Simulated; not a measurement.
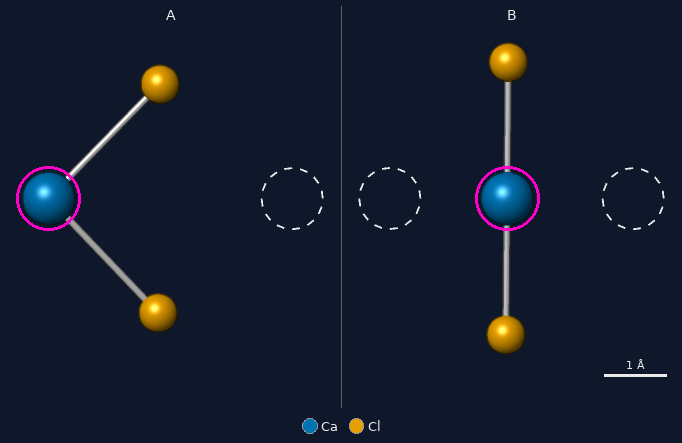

A vacancy jump of calcium in CaCl$_{2}$ (P4_2/mnm phase), in a cell of charge −2 (on a uniform background) with 23 atoms, whose images lie 9.0 Å apart. One frame is the relaxed vacancy; in the other the neighbouring Ca atom (ringed) was set half-way along its jump of 4.14 Å and all atoms were relaxed in the symmetry of that start. Dashed circles mark empty sites. The picture is a ball-and-stick view of the slice 3.8 Å thick through the jump, out to 4.5 Å from its middle, seen across the jump.

These are results of DFT PBEsol, scalar-relativistic, plane waves, PAW, not measurements. Settings: plane-wave cutoff 420 eV; k-point mesh 4 × 4 × 4; occupations gaussian; smearing width 0.05 eV; no spin polarisation; atoms relaxed in a fixed cell; force threshold 0.02 eV/Å.

### What does the half-way point cost?

Frame B is the half-way start after relaxation. It lies 3.12 eV above the relaxed vacancy. The atom stays half-way, on the straight line. The symmetry of the start was kept and can hold it there, so for a path with one hump at the middle this is the barrier or an upper bound to it. There it has 2 Cl as nearest neighbours, the closest at 2.23 Å. The gap on the mesh is 5.10 eV with the relaxed vacancy and 4.82 eV half-way.

Limits of the set-up: the cell is charged, on a uniform background, and energies carry no finite-size correction.

Cost: of two of the runs behind this (PBEsol relaxation; inputs of 23 atoms), the shorter took 94 s of wall time and the longer 1.8 min, on 4 threads of Intel Xeon Platinum 8488C (Sapphire Rapids). Launch command: `dft run input.yaml --threads 4 --pin off --max-ram 9216MiB --backend cpu --events-out ev --progress --plain --runs-dir out`. The hosts were shared with other jobs. The program was a development build.
